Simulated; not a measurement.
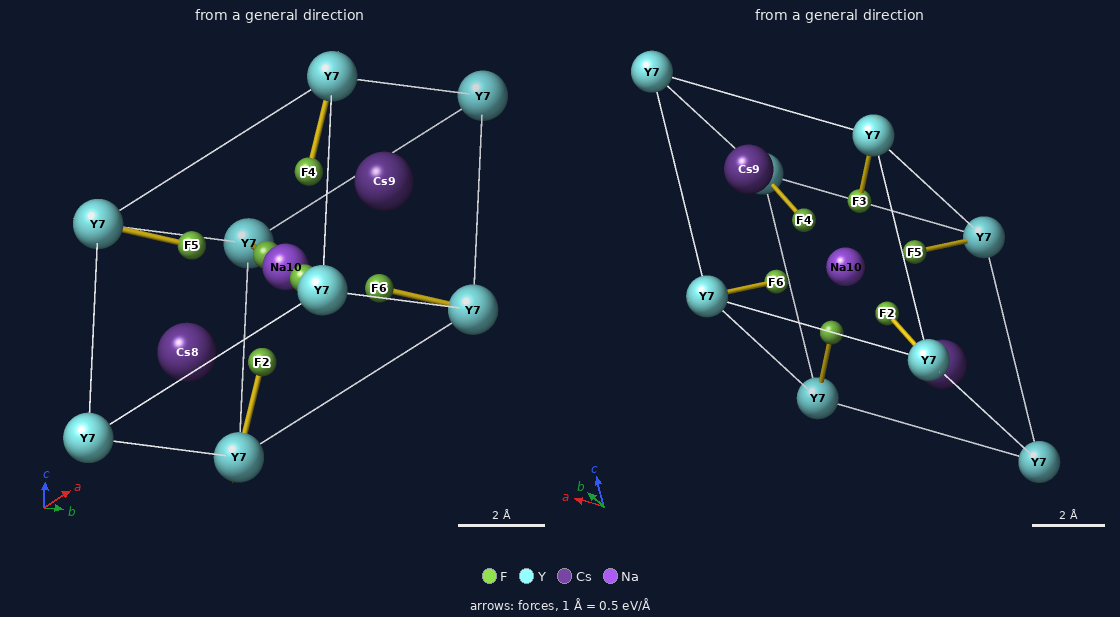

Spheres-only drawing of the structure, looking from two general directions. The simulation cell is outlined; an atom on or near a face, edge or corner is repeated at each equivalent position. The arrows are the computed forces on the atoms.

System: Cs₂NaYF₆. Results below were computed with DFT, PAW plane waves, r2SCAN; the settings were cutoff 500 eV, k-points on a 5×5×5 grid, Fermi-Dirac smearing of 0.1 eV, no spin polarisation.

### Is this an equilibrium geometry?

No. The atoms still feel forces of up to about 1.3 eV/Å, far above a usual threshold of 0.01 to 0.03 eV/Å.

Shown is a structure as deposited in the Crystallography Open Database, scaled to 103.4 % of the listed volume, as it stood before any relaxation. An electronic-structure calculation with the program was run on it.

Run time: the run behind this (10 atoms in its input) took 70 s (wall time) on one thread (processor not recorded). The program was a development build.
